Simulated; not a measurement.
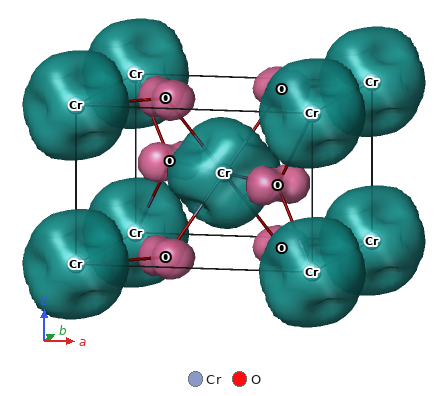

Figure 1: CrO$_{2}$. Isosurfaces of the magnetisation density (up minus down) at +0.1 (teal) and −0.1 e/Å³ (pink), seen slightly off an axis. Sticks mark near contacts.

Space group P4₂/mnm; started from the CrO2 prototype; changed on purpose from its base cell (volume × 1.040); computed pressure about −9 GPa in this cell; spin-polarised.

Theory: DFT r2SCAN, scalar-relativistic, plane waves, PAW.

The density is the valence pseudo-density of a PAW calculation; it isn't the true density close to the nuclei.

Question: Which atoms carry the moments, and with what signs?

Answer: The largest spin moments sit on Cr: +1.9 μB (×2) in one cell of 6 atoms, with smaller moments on other sites: O (up to −0.14 μB): parallel main moments (a ferromagnetic arrangement) in this solution. The cell of the calculation (6 atoms) carries 4.0 μB of net spin moment.

Timing: the r2SCAN fixed-volume relaxation behind this (6 atoms in its input) took 95 s of wall time on 4 threads of Arm Neoverse N1, with a peak memory of 0.7 GiB. The host was shared, so the time is rough. The program was a development build.
